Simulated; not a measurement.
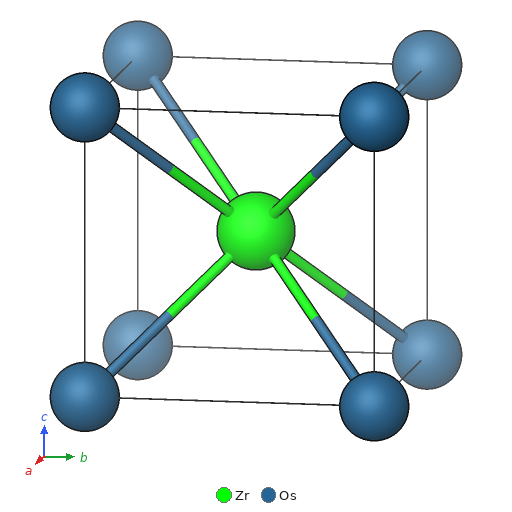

System: ZrOs, space group Pm-3m (No. 221). The picture shows the cell.

Starting cell:
```
CELL_PARAMETERS angstrom
3.26300 0.00000 0.00000
0.00000 3.26300 0.00000
0.00000 0.00000 3.26300
ATOMIC_POSITIONS crystal
Zr 0.50000 0.50000 0.50000
Os 0.00000 0.00000 0.00000
```

Computed with an electronic-structure code: all atoms of one element of a crystal moved along a line, all else fixed, by plane-wave density functional theory with PAW datasets, free energies less that of the undisturbed cell, pressure positive in compression; scalar-relativistic. Level: r2SCAN, no spin polarisation.

- wave cutoff: 500 eV
- k mesh: 14×14×14
- occupations: Gaussian
- smearing width: 0.15 eV
- k shift: (0, 0, 0) (mesh steps)
- start: as given
- moved element: Os
- direction: (−0.5774, −0.5774, −0.5774) (Cartesian unit vector)

The points at displacement −0.375, −0.125, 0.25 and 0.5 follow from computed ones by symmetry.

Predict the energy change, force along the direction (sum over moved atoms) and pressure against displacement. The displacement takes the values −0.5000, −0.3750, −0.2500, −0.1250, 0.0000, 0.0625, 0.1250, 0.1875, 0.2500, 0.3125, 0.3750, 0.4375, 0.5000 Å.

The energy rises on both sides of the starting structure, which is therefore the lowest of these points. The energy change is 1.14 eV/cell at displacement −0.5000 Å and 1.14 eV/cell at 0.5000 Å; the lowest computed point is at displacement 0.0000 Å (0.00 eV/cell), and no other minimum shows. The force along the direction (sum over moved atoms) falls from 5.5 eV/Å at displacement −0.5000 Å to −5.5 eV/Å at 0.5000 Å, and changes sign near 0.00 Å. The pressure goes from 20.9 GPa at displacement −0.5000 Å to 20.9 GPa at 0.5000 Å, not monotonically, with a low of 2.0 GPa at 0.0000 Å. The harmonic force constant k (E = k x²/2 near the start) is 7.89 eV/Å².

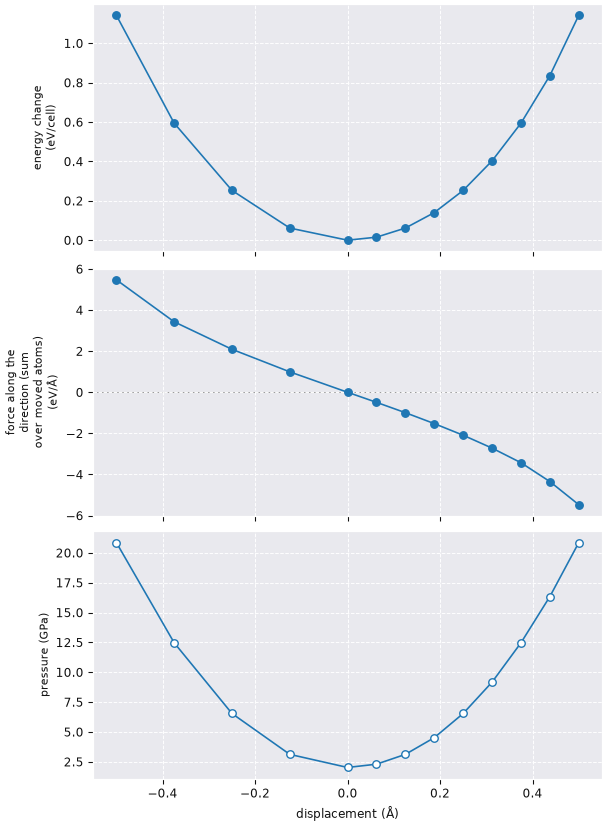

Caveats: reference crystal is not relaxed.

Run times: 9 of the runs behind this (r2SCAN single point; inputs of 2 atoms) needed 6.9 to 37 s of wall time each (median 29 s), on one thread of Arm Neoverse V2. Launch command: `dft run input.yaml --threads 1 --pin off --max-ram 2560MiB --backend cpu --events-out ev --progress --plain --runs-dir out`. The hosts were shared with other jobs. The program was a development build.
